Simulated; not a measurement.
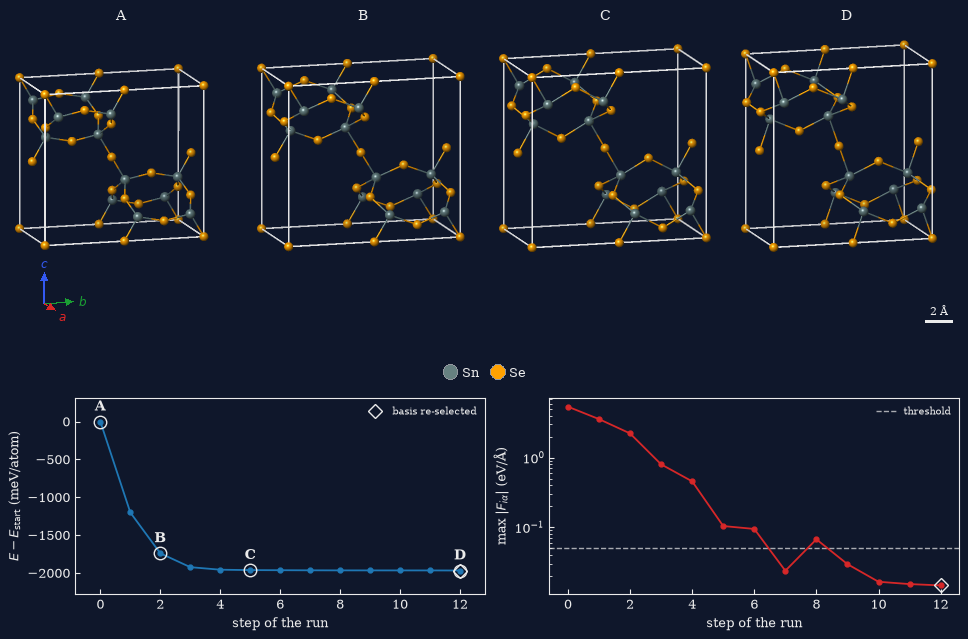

Frames of a relaxation of crystalline SnSe₂ (a generated structure, set up in Imma) (coarse preliminary run), marked on the history of the run. The picture is a ball-and-stick view of the conventional cell (2 times the calculation's cell), seen slightly off an axis. Lengths and directions refer to the drawn axes.

Case: O → Se, Si → Sn on all its sites, cell and atoms relaxed.

The calculation used an electronic-structure code, DFT r2SCAN, scalar-relativistic, plane waves, PAW.

Input file:
```yaml
crystal:
  lattice:
    - [-3.4881226848, 6.349300019, 5.9062436146]
    - [3.4881226848, -6.349300019, 5.9062436146]
    - [3.4881226848, 6.349300019, -5.9062436146]
  atoms:
    - { symbol: Sn, position: [0.9294151599, 0.844827544, 0.0845876159] }
    - { symbol: Sn, position: [0.739760072, 0.155172456, 0.5845876159] }
    - { symbol: Sn, position: [0.0705848401, 0.155172456, 0.9154123841] }
    - { symbol: Sn, position: [0.260239928, 0.844827544, 0.4154123841] }
    - { symbol: Se, position: [0.1307005234, 0.8807005234, 0.25] }
    - { symbol: Se, position: [0.8692994766, 0.1192994766, 0.75] }
    - { symbol: Se, position: [0.7928299686, 0.5, 0.7928299686] }
    - { symbol: Se, position: [0.2071700314, 0.0, 0.7071700314] }
    - { symbol: Se, position: [0.2071700314, 0.5, 0.2071700314] }
    - { symbol: Se, position: [0.7928299686, 0.0, 0.2928299686] }
    - { symbol: Se, position: [0.0, 0.0, 0.0] }
    - { symbol: Se, position: [0.5, 0.0, 0.5] }
basis:
  ecutwfc: 500
kpoints:
  mp_grid: { grid: [4, 4, 4] }
hamiltonian:
  xc: r2scan
scf:
  occupations: { method: gaussian, width: 0.1 }
output:
  forces: true
  stress: true
  eigenvalues: true
relax:
  adjacent_minimum: "off"
  f_tol: 0.05
  max_steps: 60
  cell: { stress_tol: 0.5 }
```

Launched with:
```bash
dft run input.yaml --threads 2 --pin off --max-ram 5120MiB --backend cpu --events-out ev --progress --plain --runs-dir out
```

Q: Describe the path.

A: The largest moves relative to the cell, 1.02 Å, are those of Se7, Se8, Se9 and Se10. Se8 goes along +b. Largest moves by element: Se 1.02 Å, Sn 0.37 Å. Cell: a 6.976 → 7.708 Å (+10.5 %), b 12.699 → 12.690 Å (−0.1 %), c 11.812 → 13.672 Å (+15.7 %). Volume +27.8 %. Some distances before and after: Sn1–Se11 2.125 → 2.551 Å, Sn1–Se5 2.143 → 2.554 Å, Sn1–Se10 2.140 → 2.543 Å. Bond angles that change, for instance: Sn1–Se7–Sn2 151.3° → 117.7°, Sn1–Se5–Sn4 157.2° → 131.7°, Se5–Sn4–Se12 109.0° → 85.1°. The space group stays Imma (No. 74). After 11 accepted moves (12 points after the start) the energy has fallen by 1966 meV per atom. Largest force component: 5.4 eV/Å at the start, 0.015 eV/Å at the end. The pressure goes from 31.03 to 0.00 GPa. The SCF was repeated once at an unchanged geometry on a basis and grid sized afresh for the cell, which shifted the energy by 1.0 meV per atom at most. Energy changes below include the shifts from bases selected anew. From step 0 to 2: Se atoms move most (0.38 Å), volume +22.1 %, energy −1739 meV per atom. From step 2 to 5: Se atoms move most (0.25 Å), volume +13.4 %, energy −222 meV per atom. From step 5 to 12: Se atoms move most (0.54 Å), volume −7.7 %, energy −5.2 meV per atom.

Run time: the r2SCAN cell relaxation behind this (12 atoms in its input) took 14 min (wall time) on 2 threads of virtual AMD Turin (Zen 5), with a peak memory of 3.6 GiB. The host was shared with other jobs. The program was a development build.
